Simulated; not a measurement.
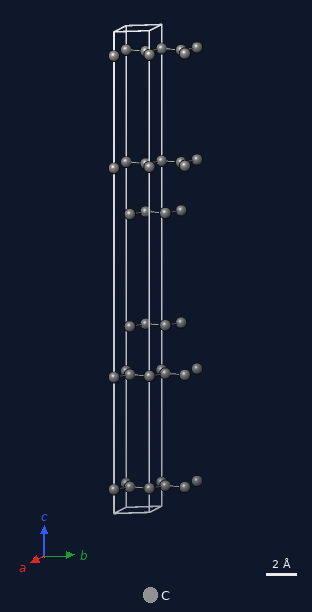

Reference structure: a symmetric starting cell of C. Style: ball-and-stick. Shown: the conventional cell (3 times the calculation's cell), repeated 1 × 2 × 1 with one cell outlined, slightly off an axis. Lengths and directions refer to the drawn axes.

Method: DFT PBEsol, scalar-relativistic, plane waves, PAW. Settings: plane-wave cutoff 420 eV; k-point mesh 21 × 21 × 21; occupations gaussian; smearing width 0.1 eV; no spin polarisation.

Change: The cell is strained by −7.3 % along c and +1.7 % across it (volume −4.3 %) and atoms are displaced by up to 0.17 Å (root mean square over those that move 0.14 Å) relative to the cell. No relaxation follows. The starting cell wasn't computed here and needn't be at equilibrium, so the pressure needn't be due to the change alone.

> What is the effect?

The pressure is −7.7 GPa (not all of it need come from the change, since the unchanged cell can be under pressure at this level too). The principal stresses (compression positive) are 2.9 GPa along c and −13.0 GPa across it. The largest forces, 1.6 eV/Å, act on 2 C atoms of the calculation's cell. The forces point partly back along the displacements (cosine −0.43). Near-neighbour distances before and after: C–C 1.420 → 1.446 Å. The space group stays R-3m (No. 166).

The changed structure in the same view:

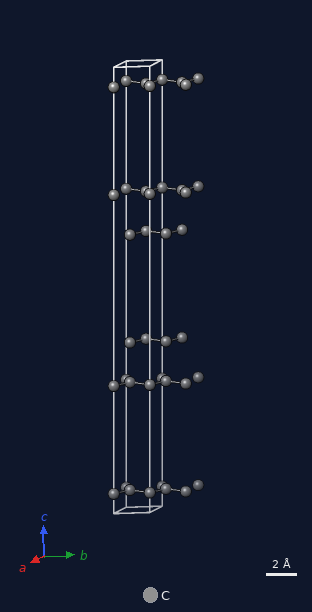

Cost: the PBEsol single point behind this (4 atoms in its input) took 65 s of wall time on one thread (processor not recorded). Launch command: `dft run input.yaml --threads 1 --pin off --max-ram 1331MiB --backend cpu --events-out ev --progress --plain --runs-dir out`. The program was a development build.
